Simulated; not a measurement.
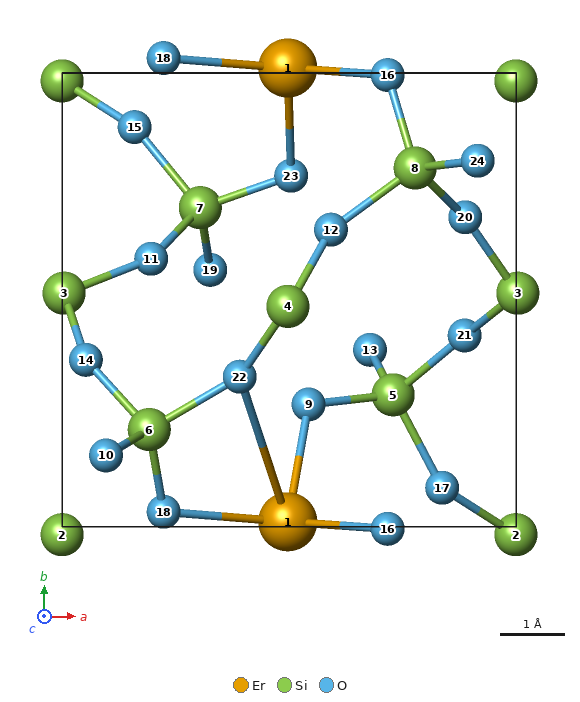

*The structure as given in the input (ball-and-stick view of the cell of the calculation, along the c axis; atoms are numbered from 1 in the order of the input).*

# Run report: ErSi₇O₁₆ (charge −2), single-point calculation (part 1 of 3)

- system: ErSi₇O₁₆ (defect cell, 24 atoms in the cell, total charge −2)
- method: DFT, PBE, plane waves, PAW, Ueff = 3 eV on Er f

The structure derives from a Materials Project entry. The run did not end well. Figures and captions count atoms from 1; the log counts them from 0 in places.

### The input
```yaml
crystal:
  lattice:
    - [-5.0262962947, 5.0262962947, 0.0]
    - [5.0262962947, 5.0262962947, 0.0]
    - [0.0, 0.0, -7.3717302851]
  atoms:
    - { symbol: Er, position: [0.4966110999, 0.0110296327, 0.4995022121], spin: 3.0 }
    - { symbol: Si, position: [0.9994220465, -0.0173936841, 0.0669810616] }
    - { symbol: Si, position: [1.0036530052, 0.5148338953, 0.5007440596] }
    - { symbol: Si, position: [0.496929402, 0.4856914535, -0.0672622724] }
    - { symbol: Si, position: [0.7289559197, 0.2908273353, 0.2303440234] }
    - { symbol: Si, position: [0.1913960866, 0.2143012388, 0.7609277647] }
    - { symbol: Si, position: [0.3038967755, 0.7033552626, 0.2411708356] }
    - { symbol: Si, position: [0.7774293914, 0.7907317968, 0.7669665484] }
    - { symbol: O, position: [0.5423906864, 0.2696609179, 0.342874028] }
    - { symbol: O, position: [0.0960971604, 0.1571873291, 0.9571226969] }
    - { symbol: O, position: [0.1956224155, 0.5906200912, 0.4066853558] }
    - { symbol: O, position: [0.5918407228, 0.6548250173, 0.8135515151] }
    - { symbol: O, position: [0.6778634969, 0.3899518218, 0.0338371659] }
    - { symbol: O, position: [0.0517047493, 0.3678995662, 0.6625742016] }
    - { symbol: O, position: [0.1591266482, 0.8808359336, 0.1917100491] }
    - { symbol: O, position: [0.7168070766, 0.9955097085, 0.7117284754] }
    - { symbol: O, position: [0.8369011453, 0.0860488342, 0.1890876555] }
    - { symbol: O, position: [0.2230716843, 0.0330633128, 0.6425744076] }
    - { symbol: O, position: [0.3258767489, 0.5661686607, 0.0606628713] }
    - { symbol: O, position: [0.8878220525, 0.6821369406, 0.6001827191] }
    - { symbol: O, position: [0.8863780899, 0.4216020421, 0.3346359495] }
    - { symbol: O, position: [0.3907830199, 0.3307941802, 0.8043798727] }
    - { symbol: O, position: [0.5040936516, 0.7736820932, 0.3014099185] }
    - { symbol: O, position: [0.9153269248, 0.80663662, 0.9476088848] }
  host:
    lattice:
      - [-2.5131481473, 2.5131481473, 3.6858651426]
      - [2.5131481473, -2.5131481473, 3.6858651426]
      - [2.5131481473, 2.5131481473, -3.6858651426]
    atoms:
      - { symbol: Si, position: [0.0, 0.0, 0.0] }
      - { symbol: Si, position: [0.75, 0.25, 0.5] }
      - { symbol: O, position: [0.375, 0.2174794779, 0.3424794779] }
      - { symbol: O, position: [0.9674794779, 0.625, 0.8424794779] }
      - { symbol: O, position: [0.7825205221, 0.125, 0.1575205221] }
      - { symbol: O, position: [0.875, 0.0325205221, 0.6575205221] }
total_charge: -2
basis:
  ecutwfc: 420
  xc_grid: 2
kpoints:
  mp_grid: { grid: [2, 2, 2], shift: [0.5, 0.5, 0.5] }
hamiltonian:
  xc: pbe
  hubbard: { sites: [{ species: Er, l: f, u_eff: 3.0 }], double_counting: fll }
scf:
  occupations: { method: gaussian, width: 0.02 }
  lower_state_search: "off"
output:
  forces: true
  eigenvalues: true
magnetization:
  spin_polarized: true
```

Run on 8 threads of Intel Xeon (Sapphire Rapids), 32 GiB of memory available, shared host.

Run as:
```bash
dft run input.yaml --threads 8 --pin off --max-ram 14336MiB --backend cpu --events-out ev --progress --plain --runs-dir out
```

### Output
```
Er: projections on atomic orbitals take those of the free atom [Kr 4d10] 4f12 5s2 5p6 5d0 6s2, of charge +0.00 (hamiltonian.pseudopotentials.projection_atoms); the dataset's partial waves leave at most 1.3e-4 of an orbital's norm unspanned inside its sphere
Si: projections on atomic orbitals take those of the free atom [Ne] 3s2 3p2, of charge +0.00 (hamiltonian.pseudopotentials.projection_atoms); the dataset's partial waves leave at most 6.1e-8 of an orbital's norm unspanned inside its sphere
O: projections on atomic orbitals take those of the free atom [He] 2s2 2p4, of charge +0.00 (hamiltonian.pseudopotentials.projection_atoms); the dataset's partial waves leave at most 1.9e-8 of an orbital's norm unspanned inside its sphere
Engine: dft, x86_64-unknown-linux-gnu
Pseudopotentials: kind: paw
Pseudopotential: Er, paw, valence charge 22, recommended cutoff 420 eV (normal), Er.paw
Pseudopotential: Si, paw, valence charge 4, recommended cutoff 420 eV (normal), Si.paw
Pseudopotential: O, paw, valence charge 6, recommended cutoff 420 eV (normal), O.paw
Functional definition: PBE
  parameter kappa = 0.804
  parameter beta = 0.06672455060314922
  exchange = pbe_x(kappa = kappa, mu = beta*pi^2/3)
  correlation = pbe_c(beta = beta)
Crystal: 24 atoms, lattice volume = 372.474 Å³
Basis set: ecut = 420 eV, 7285 PW (Γ), exchange–correlation on 96×96×100 points (8 copies of the dense FFT grid, shifted against one another)
Bands: 100, of which v1, the nominal top of the filled ones, is band 74 counted from 1 (73 counted from 0)
Symmetry: 1 space group operations
Space group: P1 (ITA 1), of the structure as read, at distance tolerance 7.2e-5 Å
Magnetic group: BNS 1.1 (UNI 1), of the structure as read, at distance tolerance 7.2e-5 Å
k-points: 4 of 8 (time reversal used)
Non-local potential: Er, projectors of the file, l = 0: 3, l = 1: 2, l = 2: 2, l = 3: 3
Non-local potential: Si, projectors of the file, l = 0: 2, l = 1: 2, l = 2: 2
Non-local potential: O, projectors of the file, l = 0: 2, l = 1: 2, l = 2: 1
PAW form: soft (Blöchl's): semilocal exchange-correlation on the pseudo side does not see the compensation charge
PAW one-centre angular grid: Er, 590 points (default); XC on 64 Gauss nodes
PAW one-centre angular grid: Si, 110 points (default); XC on 64 Gauss nodes
PAW one-centre angular grid: O, 110 points (default); XC on 64 Gauss nodes
Initial density: superposition of atomic densities (chi_scale 0.1, normalization cell, long waves kept (reshape's long-wave potential 0.45 eV rms))
Starting moments: Σ|m| = 3 μB on 1 of 24 sites
Initial wavefunctions: pseudopotential atomic-orbital guess
Functional: x = pbe(κ = 0.804, μ = 0.2195149727645171), c = pbe(β = 0.06672455060314922)
```

Run time: the run behind this (24 atoms in its input) was stopped at its time limit after 47 s of wall time on 8 threads of Intel Xeon Platinum 8488C (Sapphire Rapids). The machine was shared, and the program was a development build.
